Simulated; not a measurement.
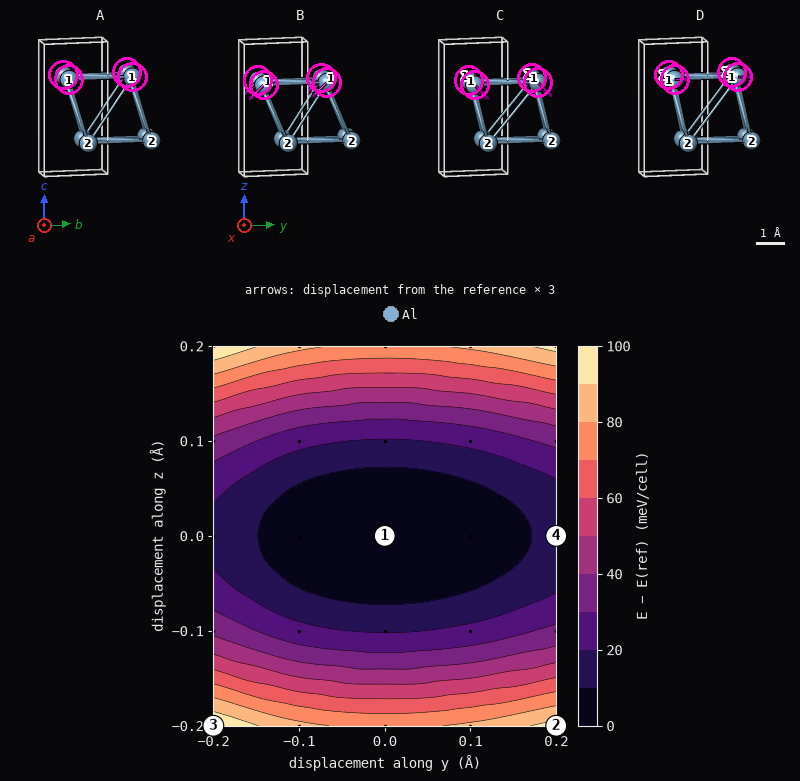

Energy scan for crystalline Al (P6_3/mmc), in which Al1 (one in each cell of 2 atoms) is moved over the plane of the Cartesian directions y and z, all else fixed. The map is interpolated between the computed points (dots). The frames are shuffled; each belongs to one numbered point. A ball-and-stick model of the cell of the calculation, repeated 2 × 2 × 1 with one cell outlined, seen nearly along the normal of the scanned plane. The ringed atoms are those of the scanned coordinates. Purple arrows: displacements from the reference.

Theory: DFT PBEsol+D3(BJ), scalar-relativistic, plane waves, PAW. (plane-wave cutoff 420 eV; k-point mesh 18 × 18 × 10; occupations gaussian; smearing width 0.15 eV; no spin polarisation). Energies (free energies at the smearing named) are counted from the cell as listed in its source, which wasn't relaxed.

**Which frame belongs to which numbered point?**

Point 1 is frame A, at (0.00, 0.00) and 0.0 meV/cell; 2 is frame C, at (0.20, −0.20) and 93.7 meV/cell; 3 is frame B, at (−0.20, −0.20) and 99.8 meV/cell; 4 is frame D, at (0.20, 0.00) and 12.8 meV/cell. In pairs of (displacement along y (Å); displacement along z (Å)): the lowest computed point lies at (0.00, 0.00) (0.0 meV/cell), the highest at (−0.20, −0.20), (−0.20, 0.20) (99.8 meV/cell).  Over the ranges scanned the energy rises more along the second axis, the displacement along z.

Timing: 15 of the runs behind this (PBEsol+D3(BJ) single point; inputs of 2 atoms) took 3 to 16 s of wall time each (median 11 s), on one thread of Arm Neoverse V2. Launch command: `dft run input.yaml --threads 1 --pin off --max-ram 2560MiB --backend cpu --events-out ev --progress --plain --runs-dir out`. The hosts were shared, and the program was a development build.
